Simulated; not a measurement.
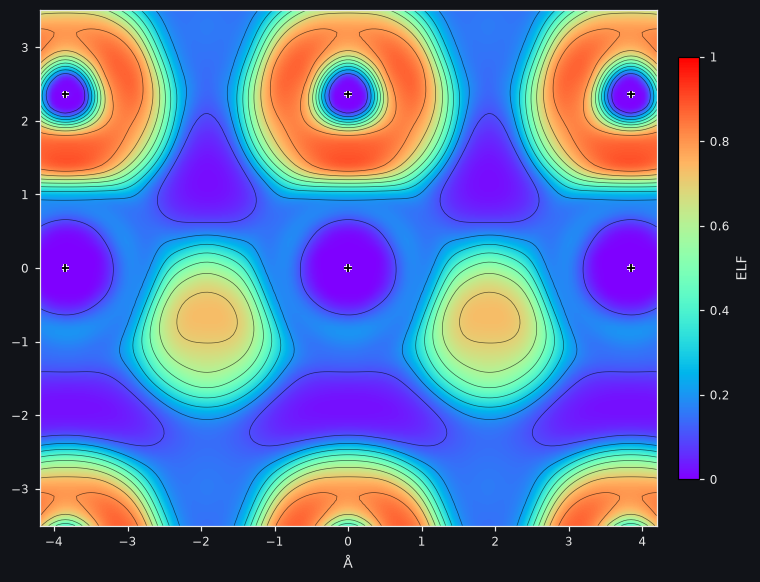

The electron localisation function on a plane through atoms (crosses mark nuclei in the plane).

The calculation used an electronic-structure code, DFT PBE, scalar-relativistic, plane waves, PAW.

Candidates:
A. ZnS, a = 3.84 Å, b = 3.84 Å, c = 6.30 Å, α = 90.00°, β = 90.00°, γ = 120.00°. Space group P6₃mc; a cell that goes back to a database of computed crystals (as listed there, or changed since), not necessarily the ambient phase.
B. InGa$_{3}$N$_{4}$, a = 6.61 Å, b = 6.61 Å, c = 10.83 Å, α = 90.00°, β = 90.00°, γ = 120.00°. Space group P3m1; a cell that goes back to a database of computed crystals (as listed there, or changed since), not necessarily the ambient phase.

Q: Which system is this?

A: Candidate A: ZnS on the (010) plane of the conventional cell, which holds Zn and S. Zn–S (2.36 Å): the ELF peaks at about 0.90 in the valence shell of S, 0.9 Å from its nucleus, and is about 0.55 at the midpoint.

Wall-clock times: PBE single point (32 atoms), 5.7 s on 4 threads of Intel Xeon 6975P-C (Granite Rapids); PBE cell relaxation (4 atoms), 35 s on one thread of Arm Neoverse V2. Each time covers all that its run computed. The hosts were shared with other jobs. The program was a development build.
